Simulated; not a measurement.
```
Tl Co Se
1.0
     3.83140    0.00000    0.00000
     0.00000    3.83140    0.00000
     0.00000    0.00000   13.44010
Tl Co Se
2 4 4
Direct
  0.00000 0.00000 0.00000
  0.50000 0.50000 0.50000
  0.00000 0.50000 0.25000
  0.50000 0.00000 0.75000
  0.50000 0.00000 0.25000
  0.00000 0.50000 0.75000
  0.00000 0.00000 0.35370
  0.50000 0.50000 0.85370
  0.50000 0.50000 0.14630
  0.00000 0.00000 0.64630
```

Space group I4/mmm; not relaxed (largest force 0.7 eV/Å); spin-polarised.

Theory: DFT PBE, scalar-relativistic, plane waves, PAW.

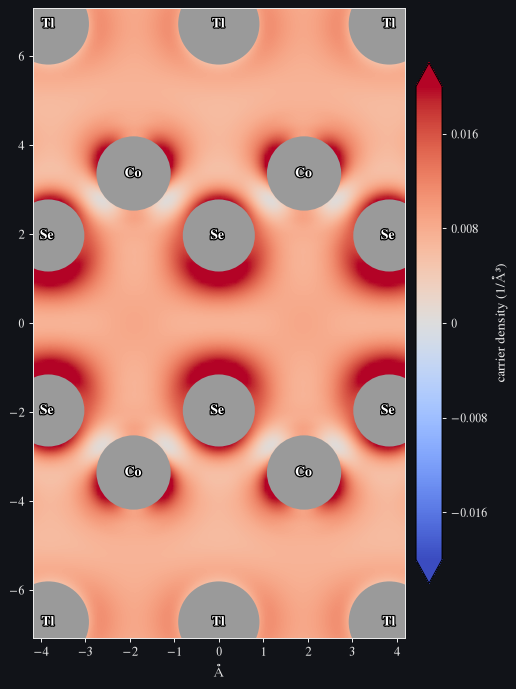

TlCo₂Se₂. Where the extra electron sits when 0.5 electron is added to the 5-atom cell of the calculation (uniform compensating background, atoms fixed); the change of density for each carrier, counted positive where the carrier is: a map on the (100) plane of the conventional cell, with grey discs over the atomic cores. Cores are masked to 0.9 Å (Tl), 0.8 Å (Co) and 0.8 Å (Se).

Core electrons are frozen (PAW), so the fields are smoothed inside the atomic spheres.

> Where does the doped charge go?

Summed over atomic cells sized by the Bader volumes, the added electron divides as Se about 45 %, Tl about 25 % and Co about 25 %; these cells fill 30 % (Tl), 25 % (Co) and 45 % (Se) of the volume, so no element is strongly preferred.
- Over the whole cell, outside the cores, it is densest at the edge of the masked cores of Co and Se.
- The counter-flow of charge adds up to under 0.1 e for each carrier.
- These are shares of the net change, screening included; the states that take the carrier can be more concentrated.
- This is very heavy doping, far beyond the dilute limit.
- The cell's moment goes from 1.97 to 2.38 μB.

Run times: 110 s (electron) and 110 s (base cell), on 2 threads of Arm Neoverse N1 (shared host).
